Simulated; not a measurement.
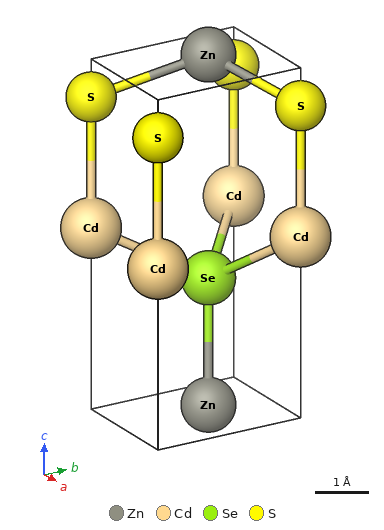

Crystal structure, ball-and-stick style, seen slightly off an axis. Atoms at the boundary of the conventional unit cell (the box) are drawn once for each face, edge or corner they touch. Cell: a = 4.09 Å, b = 4.09 Å, c = 6.83 Å, α = 90.00°, β = 90.00°, γ = 120.00°.

The initial geometry was a structure listed in the Materials Project. Earlier steps of the study may have refined or changed the cell and positions. It went into a calculation with the program.

### What structure is drawn here?

The stoichiometry is ZnCdSeS. The atoms follow space group P3m1 (No. 156); the Bravais lattice is primitive hexagonal. In the cell are 1 Zn, 1 Cd, 1 Se, 1 S, which makes 1 formula unit. Zn is linked to three S and one Se in a tetrahedral arrangement (about 2.5 Å to S, 2.5 Å to Se). Each Cd is bonded to three Se and one S in a distorted tetrahedral arrangement (about 2.6 Å to Se, 2.6 Å to S). Se bonds to three Cd and one Zn in a distorted tetrahedral arrangement (about 2.6 Å to Cd, 2.5 Å to Zn). S is linked to three Zn and one Cd in a tetrahedral arrangement (about 2.5 Å to Zn, 2.6 Å to Cd). The bonds build a three-dimensional framework.

Calculation details: DFT PBE, scalar-relativistic, plane waves, PAW; E_cut = 420 eV, a 12×12×6 sampling of the Brillouin zone, Gaussian smearing of 0.02 eV, no spin polarisation.

### Classify it as metallic or gapped, with the value.

A semiconductor at this level, with a gap of 0.60 eV, direct.

### Predict the Bader charges.

Zn +0.87 e; Cd +0.74 e; Se -0.73 e; S -0.87 e.

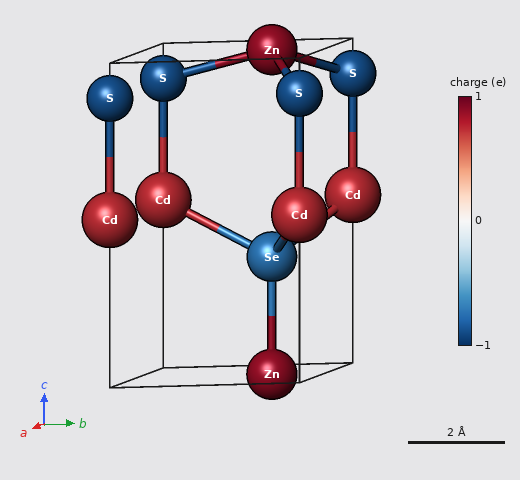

The atoms coloured by those charges. The run's cell of 4 atoms is drawn.

### Does the calculation find this structure at rest?

Yes. All forces vanish to within 0.01 eV/Å. The pressure is 0.0 GPa, close to zero.

Run time: the PBE single point behind this (4 atoms in its input) took 4.9 min of wall time on one thread of Arm Neoverse N1, with a peak memory of 0.9 GiB. Command: `dft run input.yaml --threads 1 --pin off --max-ram 2560MiB --backend cpu --events-out ev --progress --plain --runs-dir out`. The host was shared, and the program was a development build.
